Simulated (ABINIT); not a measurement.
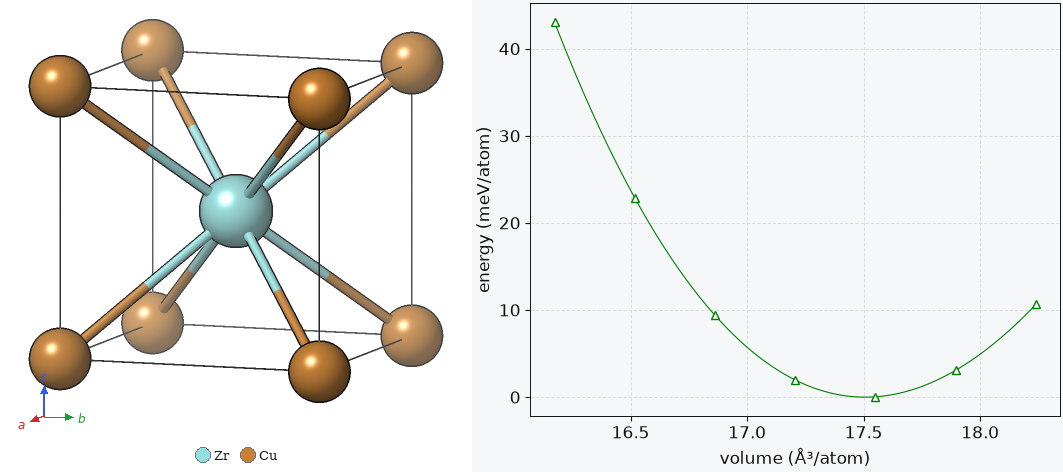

The picture above shows the energy against volume for ZrCu, space group Pm-3m (No. 221). The conventional cell is drawn beside the plot.

Starting cell:
```cif
data_structure
_symmetry_space_group_name_H-M 'P 1'
_symmetry_Int_Tables_number 1
_cell_length_a 3.2527
_cell_length_b 3.2527
_cell_length_c 3.2527
_cell_angle_alpha 90.000
_cell_angle_beta 90.000
_cell_angle_gamma 90.000
_cell_volume 34.41
loop_
_atom_site_label
_atom_site_type_symbol
_atom_site_fract_x
_atom_site_fract_y
_atom_site_fract_z
_atom_site_occupancy
Zr1 Zr 0.50000 0.50000 0.50000 1
Cu1 Cu 0.00000 0.00000 0.00000 1
```

How it was computed, with ABINIT 10.8.3: plane-wave DFT, no spin polarisation; energies at scaled volumes of the given cell, shape and fractions fixed, counted from the fit's minimum, third-order Birch-Murnaghan fit. Level: PBE.

- k mesh: 8×8×8
- occupations: Fermi–Dirac
- smearing width: 0.05 eV
- potentials: JTH PAW PBE v2.0
- wave cutoff: 707.5 eV
- program settings: ecut fine grid 1306.15 eV

This calculation gives: equilibrium volume 17.51 Å³/atom and bulk modulus 119 GPa.

Now Cu is replaced by Rh on all its sites, which gives ZrRh in the same structure. The second calculation uses wave cutoff 462.5936 eV. What happens?

The equilibrium volume rises from 17.51 to 17.87 Å³/atom (+2.1 %) and the bulk modulus rises from 119 to 168 GPa (+41 %).

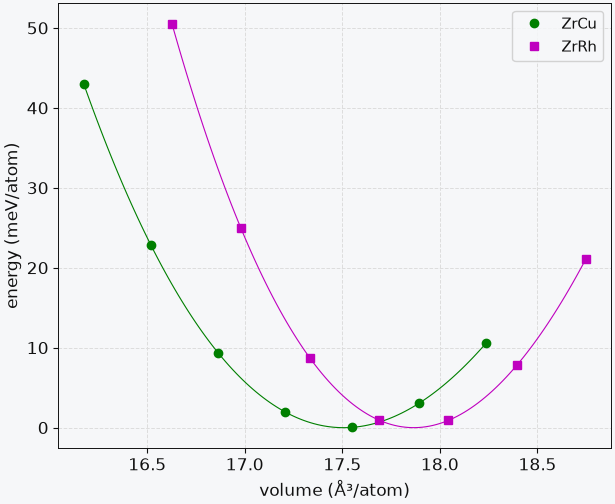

The two results together.

For both, limits of the calculation: pressures at fixed basis lie under the slope of the energies.

V0 and the bulk modulus come from third-order Birch–Murnaghan fits.

Timing: of two timed runs behind this (PBE equation of state; inputs of 2 atoms), the shorter took 1.7 min of wall time and the longer 3.8 min, on one thread of Arm Neoverse V2 or Intel Xeon Platinum 8488C (Sapphire Rapids). Launch command: `abinit run.abi > log 2>&1`. The hosts were shared with other jobs.
